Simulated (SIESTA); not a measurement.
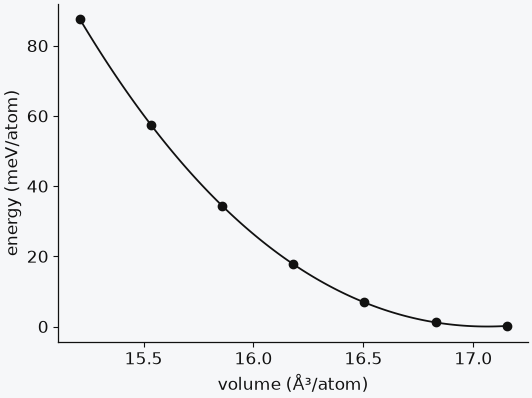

The picture above shows the energy against volume for LuBi₂ClO₄, space group P4/mmm (No. 123).

Structure:
```
CELL_PARAMETERS angstrom
3.82320 0.00000 0.00000
0.00000 3.82320 0.00000
0.00000 0.00000 8.85600
ATOMIC_POSITIONS crystal
Bi 0.50000 0.50000 0.28070
Bi 0.50000 0.50000 0.71930
Lu 0.00000 0.00000 0.00000
Cl 0.00000 0.00000 0.50000
O 0.00000 0.50000 0.15200
O 0.50000 0.00000 0.15200
O 0.00000 0.50000 0.84800
O 0.50000 0.00000 0.84800
```

Method: DFT in numerical atomic orbitals with pseudopotentials, no spin polarisation; energies at scaled volumes of the given cell, shape and fractions fixed, counted from the fit's minimum, third-order Birch-Murnaghan fit (SIESTA 5.4.2). Level: PBE.

k mesh 7×7×3; occupations Fermi–Dirac; smearing width 0.05 eV; potentials PseudoDojo 0.4 standard, converted to PSML, two zetas on semicore shells; program settings basis DZP, mesh cutoff 800 Ry.

This calculation gives: equilibrium volume 17.06 Å³/atom and bulk modulus 114 GPa.

Now the level changes from PBE to PBEsol. The second calculation uses k mesh 5×5×2. What happens?

The equilibrium volume falls from 17.06 to 16.42 Å³/atom (−3.8 %) and the bulk modulus rises from 114 to 125 GPa (+10 %).

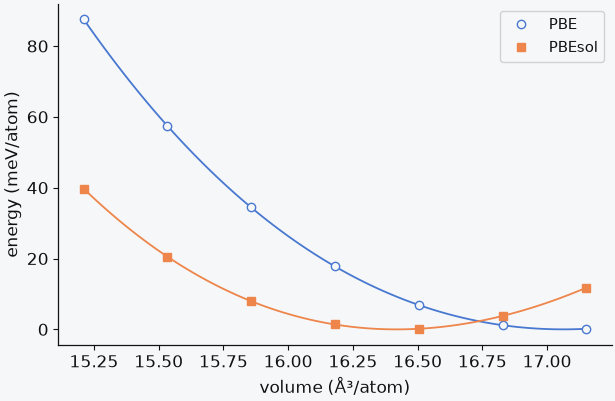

The two results together.

For both, limits of the calculation: mulliken charges of long orbitals; spin-orbit coupling left out, heavy elements; the atomic fractions, and in a volume scan the shape, are frozen while scaling, which makes layered, chain and framework solids too stiff.

V0 and the bulk modulus come from third-order Birch–Murnaghan fits.

Wall time of the runs with 8 atoms in the input: PBEsol single point (7 runs), 3 to 3.5 min each; PBE single point (7 runs), 3.1 to 3.8 min each; PBEsol equation of state, 23 min; PBE equation of state, 24 min. They ran on one thread of Arm Neoverse V2 or Intel Xeon 6975P-C (Granite Rapids). Each time covers all that its run computed. The hosts were shared with other jobs, which can slow a run.
